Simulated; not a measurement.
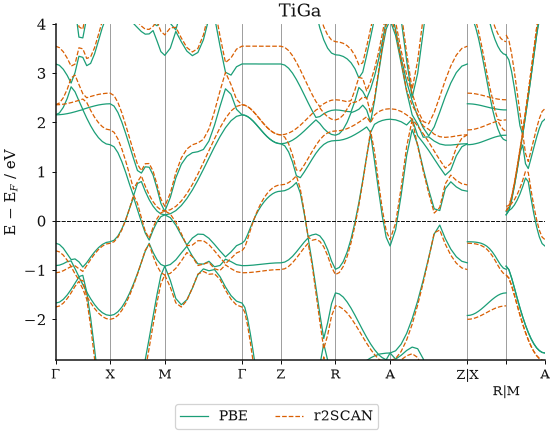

Band structures of TiGa, space group P4/mmm, 2 atoms in the cell, by two methods on the same cell. Each is counted from its own Fermi level.

> What changes from one method to the other?

Both give a metal. The 5 bands that come within 1 eV of the Fermi level differ by 0.16 eV on average and by 0.40 eV at most (at Z).

Settings. PBE: DFT PBE, scalar-relativistic, plane waves, PAW, no spin polarisation, 20×20×14 k mesh, 420 eV cutoff. r2SCAN: DFT r2SCAN, scalar-relativistic, plane waves, PAW, no spin polarisation, 20×20×14 k mesh, 500 eV cutoff, Gaussian smearing of 0.1 eV.

Time and hardware: of two timed runs behind this (inputs of 2 atoms), the shorter took 60 s of wall time and the longer 2.1 min, on one thread of AMD EPYC (Zen 3). The hosts were shared, and the program was a development build.
